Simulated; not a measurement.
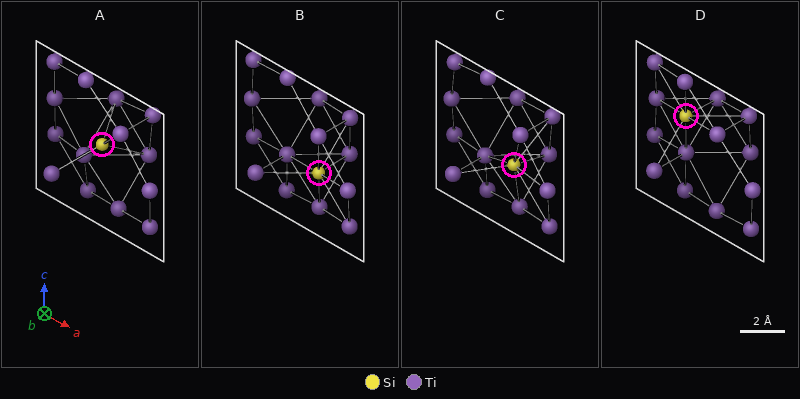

4 geometries from a converged minimum-energy path of a defect cell of composition Ti₁₄Si (15 atoms in the cell), shuffled. The picture is a ball-and-stick view of the simulation cell (origin moved), seen along the b axis. The moving atom is ringed, with any periodic copies. Bonds to atoms that aren't drawn are left out.

Computed with DFT PBE, scalar-relativistic, plane waves, PAW. Set-up: plane-wave cutoff 420 eV; k-point mesh 4 × 4 × 4; Gaussian smearing 0.1 eV; 5 movable images; climbing image.

**One of them is the converged climbing image. Which?**

A. In order along the path, whose images run from 0 to 6: B (image 0, 0.00 eV), C (image 1, +0.35 eV), A (image 3, +1.43 eV), D (image 6, 0.00 eV). The Si atom travels furthest, 3.01 Å from end to end, along [−1 0 1], on a straight line. At the highest image its nearest neighbour (Ti) is 2.66 Å away, against 2.77 Å at the start, and the surrounding atoms stand up to 0.19 Å off the mean of their end positions.

Limits of the set-up: the periodic images lie only 7.1 Å apart, so the values are limited by the cell's size.

The run took 12 min on 4 threads of Intel(R) Xeon(R) Platinum 8375C CPU @ 2.90GHz (Ice Lake), with other jobs on the host, peak memory 3.9 GiB.
